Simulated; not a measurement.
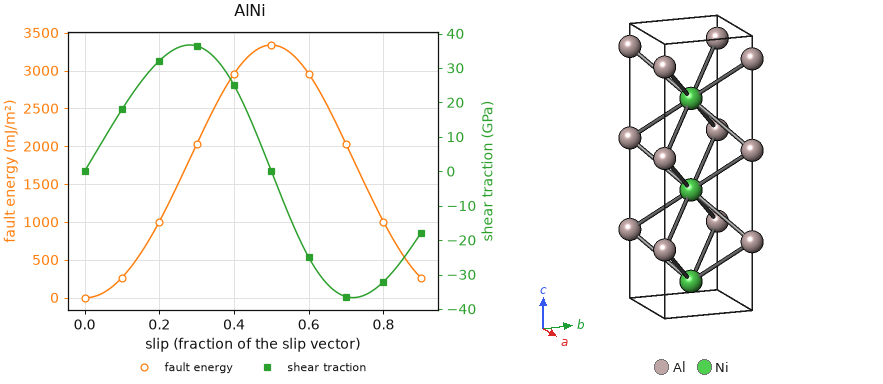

The figure shows the fault energy and shear traction against slip for AlNi, space group Pm-3m (No. 221). The cell is drawn beside the plot.

Structure:
```xyz
6
Lattice="0.0000 -2.8931 0.0000 0.0000 0.0000 -2.8931 8.6793 0.0000 0.0000" Properties=species:S:1:pos:R:3 pbc="T T T"
Al    7.9558    0.0000   -2.8931
Al    2.1697    0.0000   -2.8931
Al    5.0628    0.0000   -2.8931
Ni    0.7231   -1.4465   -1.4465
Ni    3.6162   -1.4465   -1.4465
Ni    6.5093   -1.4465   -1.4465
```

Method: rigid slide of a crystal across a plane by tilting cell vector c, one fault a cell, unrelaxed, by plane-wave density functional theory with PAW datasets, free energies less that of the undisturbed cell; scalar-relativistic. Level: PBE, no spin polarisation.

```json
{"setting": "wave cutoff", "value": "420 eV"}
{"setting": "k mesh", "value": "20×20×7"}
{"setting": "occupations", "value": "Gaussian"}
{"setting": "smearing width", "value": "0.15 eV"}
{"setting": "k shift", "value": "(0, 0, 0) (mesh steps)"}
{"setting": "start", "value": "relaxed"}
{"setting": "height of the cut", "value": "0 (fraction of cell vector c)"}
{"setting": "slip vector", "value": "(1, 0) (multiples of cell vectors a and b)"}
```

The points at slip 0.6, 0.7, 0.8 and 0.9 follow from computed ones by symmetry.

How high is the barrier to slip, and is there a metastable fault?

The highest fault energy among the points, a lower bound to the barrier to rigid slip along this vector, is 3340 mJ/m² at slip 0.5; no local minimum, hence no metastable fault, shows among the points.

What does the shear traction do across the range?

It goes from 0.00 GPa at slip 0.0 to −17.98 GPa at 0.9, not monotonically, with a high of 36.43 GPa at 0.3 and a low of −36.43 GPa at 0.7.

What does the calculation give for the spacing at cut?

1.45 Å.

Keep in mind: no spin polarisation, a magnetic state may lie lower.

Time and hardware: 6 of the runs behind this (PBE single point; inputs of 6 atoms) took 14 to 86 s of wall time each (median 58 s), on 2 threads of Arm Neoverse V2 or Intel Xeon 6975P-C (Granite Rapids). Launch command: `dft run input.yaml --threads 2 --pin off --max-ram 5120MiB --backend cpu --events-out ev --progress --plain --runs-dir out`. The hosts were shared, so the times are rough. The program was a development build.
